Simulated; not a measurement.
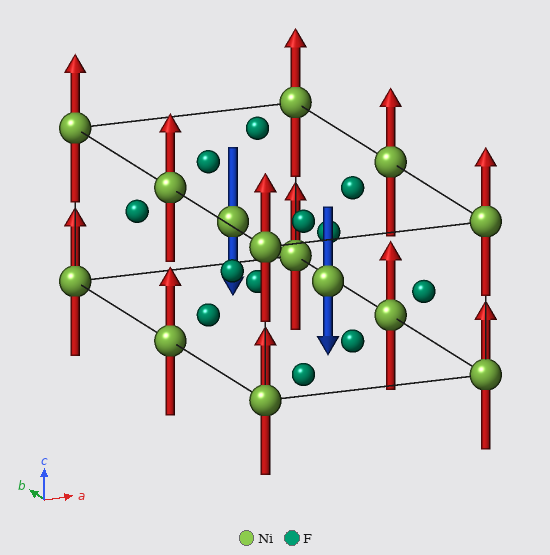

An orthographic spheres-only view of the structure, slightly off an axis. Thin lines show the simulation cell, with boundary atoms drawn in all their periodic places. Arrows are the site magnetic moments above 0.25 μB (those induced on non-metal atoms are left out); longer means larger, and red and blue are up and down (without spin-orbit coupling the axis itself is arbitrary).

This is the lowest state found for NiF$_{2}$. Setup: unnamed code, DFT, PAW plane waves, r2SCAN; wavefunction cutoff 500 eV, 4×2×6 k-mesh, Fermi-Dirac smearing of 0.1 eV, collinear spins.

How are the moments ordered?

Antiferromagnetic (within this cell). Site moments: 2 Ni +1.7 μB and 2 Ni −1.7 μB. The net spin moment of the whole cell is 0.0 μB.

What is drawn is a structure as deposited in the Crystallography Open Database, scaled to 103.8 % of the listed volume; it hasn't been relaxed. It went into a calculation with the program.

At this level of theory the cell isn't at rest (stretched, at -5 GPa), so its distances can differ from those at equilibrium, the more so the softer the solid, and its magnetic state may change on relaxation.

Timing: the run behind this (12 atoms in its input) needed 2.5 min of wall time on 2 threads of AMD EPYC 7R43 (Zen 3), with a peak memory of 1.6 GiB. Launch command: `dft run input.yaml --threads 2 --pin off --max-ram 5120MiB --backend cpu --events-out ev --progress --plain --runs-dir out`. The host was shared with other jobs. The program was a development build.
